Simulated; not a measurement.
**Energy of LaTe along an even scaling of the cell**

System: LaTe (2 atoms in the cell).
Method: DFT, PBEsol, PAW with the program's default frozen-core files, scalar-relativistic; elastic constants from stresses of strained cells, no spin polarisation.

The 7 runs differ only in the geometry, by an even scaling of the cell at fixed fractional positions. The structure derives from an entry of the Crystallography Open Database.

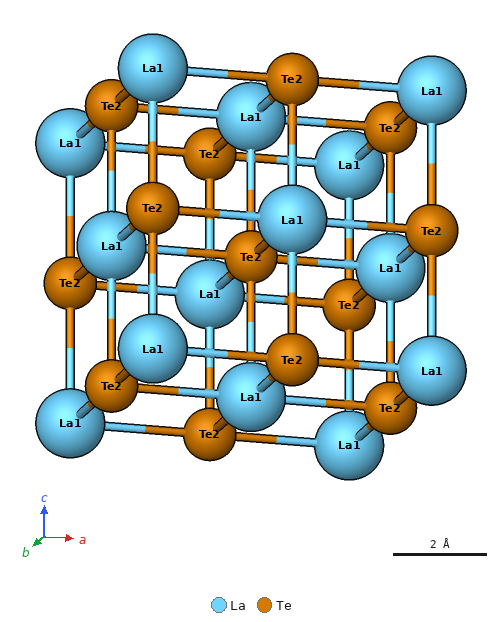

Figure 1. The structure of run 4 (ball-and-stick view of the cell 4 times as large as that of the calculation, set on its symmetry axes, seen at an oblique angle; atoms are numbered from 1 in the order of the input).

## Input of run 4
```yaml
crystal:
  lattice:
    - [0.0, 3.13472927699, 3.13472927699]
    - [3.13472927699, 0.0, 3.13472927699]
    - [3.13472927699, 3.13472927699, 0.0]
  atoms:
    - { symbol: La, position: [0.0, 0.0, 0.0] }
    - { symbol: Te, position: [0.5, 0.5, 0.5] }
kpoints:
  mp_grid: { grid: [14, 14, 14] }
scf:
  occupations: { method: fermi_dirac, width: 0.05 }
hamiltonian:
  xc: pbesol
  pseudopotentials: { kind: paw }
elastic:
  mode: relaxed_ion
  stencil: two_point
  amplitude: 0.005
```

Command:
```bash
dft run input.yaml --threads 1 --pin off --max-ram 3072MiB --backend cpu --events-out ev --progress --plain --runs-dir out
```

Lattice vectors (Å) and fractional positions of run 4:
```
   0.000000    3.134729    3.134729
   3.134729    0.000000    3.134729
   3.134729    3.134729    0.000000
La  0.000000  0.000000  0.000000
Te  0.500000  0.500000  0.500000
```

Run 6 differs from it as follows:
```diff
-    - [0.0, 3.13472927699, 3.13472927699]
-    - [3.13472927699, 0.0, 3.13472927699]
-    - [3.13472927699, 3.13472927699, 0.0]
+    - [0.0, 3.17928200603, 3.17928200603]
+    - [3.17928200603, 0.0, 3.17928200603]
+    - [3.17928200603, 3.17928200603, 0.0]
```

## Results, with one run withheld

| run | volume per atom (Å³) | free energy per atom, from the lowest run given (meV) | pressure (GPa) |
| --- | --- | --- | --- |
| 1 | 27.610 | 201.64 | 14.98 |
| 2 | 28.861 | 104.92 | 9.98 |
| 3 | 29.757 | 57.65 | 7.00 |
| 4 | 30.804 | 21.86 | 4.05 |
| 5 | 31.659 | 5.87 | 1.99 |
| 6 | 32.136 | ? | ? |
| 7 | 32.649 | 0.00 | −0.04 |

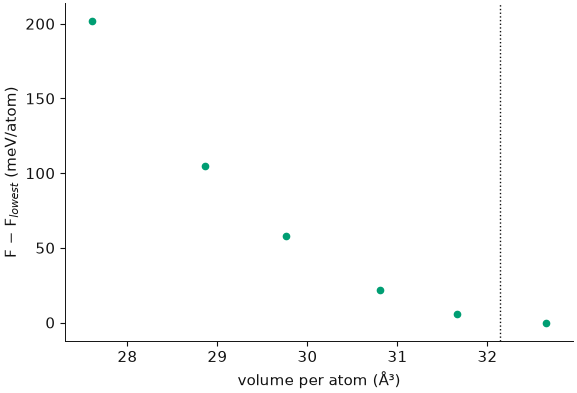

Figure 2. Free energy per atom of the runs given; the dotted line marks run 6.

Fit the runs given and predict run 6.

A cubic polynomial in V^(−2/3) (the Birch–Murnaghan form), fitted to the 6 runs given, misses them by at most 0.01 meV per atom. With x = V^(−2/3) − 0.10324 Å⁻², it reads F = 42.098 + 15967 x + 1.5301e+06 x² + 3.0593e+06 x³ (meV per atom). At run 6 it gives 1.47 meV per atom, and the run itself gives 1.48. The slope of the fit gives a pressure −dF/dV of 0.97 GPa there, and the run prints 0.97 GPa. The fit has its minimum at 32.627 Å³ per atom, where V d²F/dV² gives 62 GPa: the bulk modulus at this level, since symmetry fixes the shape and the positions.

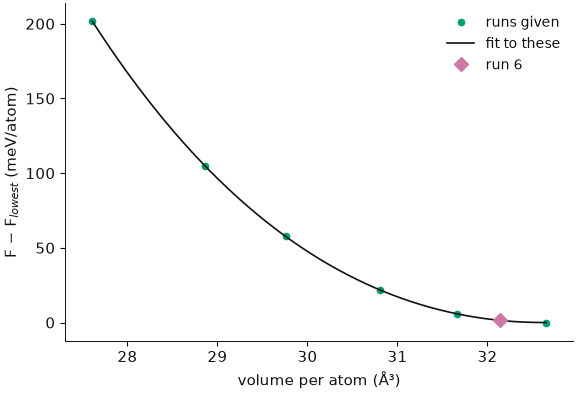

Figure 3. The fit and the withheld run.

## Output, shortened to warnings, some set-up lines, iterations and results (run 6)
```
Basis set: ecut = 420 eV, 1243 PW (Γ), exchange–correlation on 64×64×64 points (8 copies of the dense FFT grid, shifted against one another)
Symmetry: 48 space group operations
k-points: 104 of 2744
Initial density: superposition of atomic densities (neutral atoms: chi_scale 0, normalization atom), corrected by the library's trained network
[...]
SCF iter   1: F=—  HF=-13065.999231 eV  |F-HF|=—  |Δ(HF+E_count)|=         —  Δρ=2.28e-3  dr2=4.74e-3  ethr=1.77e-3  ⟨swp⟩=5.9  Hψ=8815  notcnv=0
SCF iter   2: F=—  HF=-13065.996602 eV  |F-HF|=—  |Δ(HF+E_count)|=   2.63e-3  Δρ=1.34e-3  dr2=1.71e-3  ethr=1.75e-5  ⟨swp⟩=2.0  Hψ=4052  notcnv=0
SCF iter   3: F=—  HF=-13065.996276 eV  |F-HF|=—  |Δ(HF+E_count)|=   3.26e-4  Δρ=3.89e-4  dr2=1.13e-4  ethr=6.33e-6  ⟨swp⟩=2.0  Hψ=3625  notcnv=0
SCF iter   4: F=—  HF=-13065.996232 eV  |F-HF|=—  |Δ(HF+E_count)|=   4.45e-5  Δρ=1.80e-4  dr2=3.84e-5  ethr=4.19e-7  ⟨swp⟩=2.0  Hψ=2918  notcnv=0
SCF iter   5: F=—  HF=-13065.996223 eV  |F-HF|=—  |Δ(HF+E_count)|=   8.41e-6  Δρ=4.60e-5  dr2=1.25e-6  ethr=1.42e-7  ⟨swp⟩=2.0  Hψ=2288  notcnv=0
[... 36 lines ...]
SCF iter   3: F=—  HF=-13065.996188 eV  |F-HF|=—  |Δ(HF+E_count)|=   1.51e-6  Δρ=6.22e-7  dr2=2.75e-10  ethr=1.05e-10  ⟨swp⟩=1.4  Hψ=7889  notcnv=0
SCF iter   4: F=—  HF=-13065.996188 eV  |F-HF|=—  |Δ(HF+E_count)|=  1.53e-10  Δρ=1.94e-7  dr2=2.92e-11  ethr=1.02e-12  ⟨swp⟩=2.0  Hψ=10518  notcnv=0
SCF iter   5: F=—  HF=-13065.996188 eV  |F-HF|=—  |Δ(HF+E_count)|=  5.46e-12  Δρ=3.84e-8  dr2=1.26e-12  ethr=1.08e-13 (applied; sched 1.00e-12)  ⟨swp⟩=2.6  Hψ=11626  notcnv=0
SCF iter   6: F=-13065.996188 eV  HF=-13065.996188 eV  |F-HF|=3.64e-12  |Δ(HF+E_count)|=  1.82e-12  Δρ=1.14e-8  dr2=9.72e-14  ethr=1.00e-12  ⟨swp⟩=5.0  Hψ=32413  notcnv=0
SCF 5 converged in 6 iterations: F = -13065.996188 eV  dr2 = 9.72e-14
SCF converged after 10 iterations
Free energy (F): -13065.996224 eV
Harris-Foulkes:  -13065.996224 eV  (|F-HF|=0.00e0)
Internal energy: -13065.984285 eV  (E = F + TS)
E sigma→0 (E₀):  -13065.990255 eV
Entropy (-TS):   -0.011939 eV (-5.969 meV/atom)
Fermi energy:    11.856126 eV
--- Per-component energies (eV) ---
  E_band       = -268.622430
  E_kinetic    = 374.836316
  E_local      = -1591.912490  (includes V_loc(G=0)·N_el)
  E_nonlocal   = -208.864868
  E_hartree    = 928.966180
  E_xc         = -262.794941
  E_vxc        = -252.934595  (∫ρ·V_xc dr)
  E_paw        = -9915.244703  (= ΣΔE_a)
  E_vpaw       = -447.678953  (= ΣTr[D̂ρ^β])
  E_aug_tail   = -0.000200  (compensation charges beyond the density's cutoff)
  E_ewald      = -2391.513905
  E_core_change = 0.544325  (= ΣΔE_core)
  E_smearing   = -0.011939  (= −TS)
  E_closure    = 0.000000  (closes the sum)
  Σ components = -13065.996224   (vs F -13065.996224, Δ=0.00e0)
--- Forces (eV/Å), atoms counted from 1 ---
  atom   1  La    -0.00000000     0.00000000     0.00000000
  atom   2  Te     0.00000000     0.00000000     0.00000000
  max |Σ_I F_I| component: 2.47e-29 eV/Å
--- Stress (GPa, compression-positive) ---
        0.973081       0.000000      -0.000000
       -0.000000       0.973081      -0.000000
       -0.000000      -0.000000       0.973081
  P = ⅓ Tr σ = 0.9731 GPa (9.731 kbar)
--- Elastic constants: 2 strain directions × 2 members + reference (group order 48) ---
  dense FFT box of the reference and of every strained cell: 32×32×32
  strains applied: 11, 23; error gains: componentwise 1.00 (the most a stress slope's error grows in a printed constant), spectral 1.73 (1 for all six strains in a standard setting)
  C = ∂σ_k/∂η_j (tension-positive GPa; Voigt order 11 22 33 23 13 12):
       171.888     13.226     13.226     -0.000     -0.000      0.000
        13.226    171.888     13.226      0.000      0.000      0.000
        13.226     13.226    171.888      0.000      0.000     -0.000
        -0.000      0.000      0.000      6.775      0.000     -0.000
         0.000      0.000     -0.000     -0.000      6.775      0.000
         0.000     -0.000      0.000     -0.000     -0.000      6.775
  reference stress σ⁰ (GPa):     -0.973     -0.973     -0.973      0.000      0.000      0.000
  C* (energy form; C + prestress term) asymmetry max|C*_kj − C*_jk| = 3.553e-15 GPa — a small one proves nothing (zero by symmetry where the batch's group is 432, −43m or m−3m); a large one is finite-difference/SCF noise where every solve meets its electron count
  moduli (Voigt/Reuss/Hill, GPa): K = 66.11/66.11/66.11   G = 35.80/10.68/23.24   E = 62.41   ν = 0.343
  mechanically stable: yes (min eigenvalue of sym C = 6.77 GPa)
[...]
```

Timing: 7 timed runs behind this (PBEsol elastic-constant; inputs of 2 atoms) needed 56 to 72 s of wall time each (median 67 s), on one thread of Intel Xeon Platinum 8488C (Sapphire Rapids). The hosts were shared, and the program was a development build.
